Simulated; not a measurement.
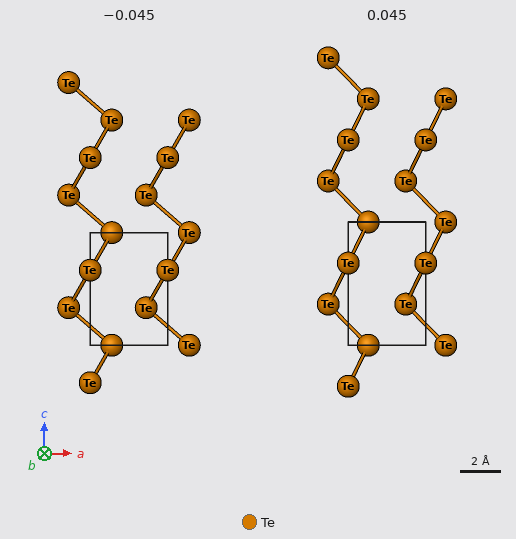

Crystalline Te (set up in P3_121), under strain along c alone (the other axes held, atoms relaxed), with energies (extrapolated to zero smearing) counted from the relaxed crystal, which is the row at zero. The picture shows the first and the last member. The picture is a ball-and-stick view of the cell of the calculation, repeated 1 × 1 × 2 with one cell outlined, seen along the b axis.

Computed with an electronic-structure code: DFT PBE, scalar-relativistic, plane waves, PAW. Set-up: plane-wave cutoff 420 eV; k-point mesh 12 × 12 × 6; occupations gaussian; smearing width 0.01 eV; no spin polarisation; atoms relaxed in a fixed cell; force threshold 0.008 eV/Å.

| strain | energy (meV/atom) | a (Å) | c (Å) |
| --- | --- | --- | --- |
| −0.045 | 14.13 | 4.523 | 5.687 |
| −0.03 | 6.13 | 4.523 | 5.777 |
| −0.015 | 1.46 | 4.523 | 5.866 |
| 0.0 | 0.00 | 4.523 | 5.955 |
| 0.015 | ? | ? | ? |
| 0.03 | 6.22 | 4.523 | 6.134 |
| 0.045 | 13.63 | 4.523 | 6.223 |

Estimate the missing row from the others, and compare with the calculation.

A parabola through three neighbouring rows (−0.015, 0.0, 0.03) gives, with Lagrange weights, (−0.3333)(1.46) + (1.0000)(0.00) + (0.3333)(6.22) = 1.59 meV/atom. The calculation gives 1.63 meV/atom (a = 4.523 Å, c = 6.045 Å). The estimate is 0.04 meV/atom too low. From the first member to the last: Te–Te 2.888 → 2.896 Å.

The whole series:

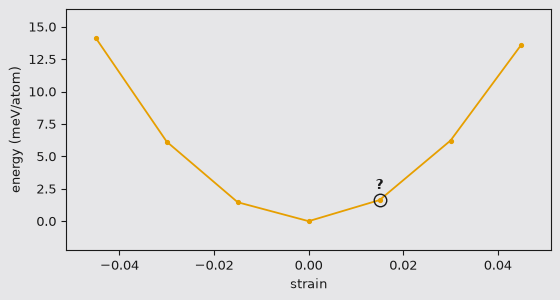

Each member starts from this one structure; whether another phase lies lower wasn't checked.

Wall times with 3 atoms in the input, where recorded: PBE single point, 26 s on one thread of Arm Neoverse V2; PBE relaxation (6 runs), 68 to 90 s each on one thread of Arm Neoverse V1. Launch command: `dft run input.yaml --threads 1 --pin off --max-ram 2560MiB --backend cpu --events-out ev --progress --plain --runs-dir out`. The times give a sense of scale, and aren't a controlled comparison. The hosts were shared with other jobs. The program was a development build.
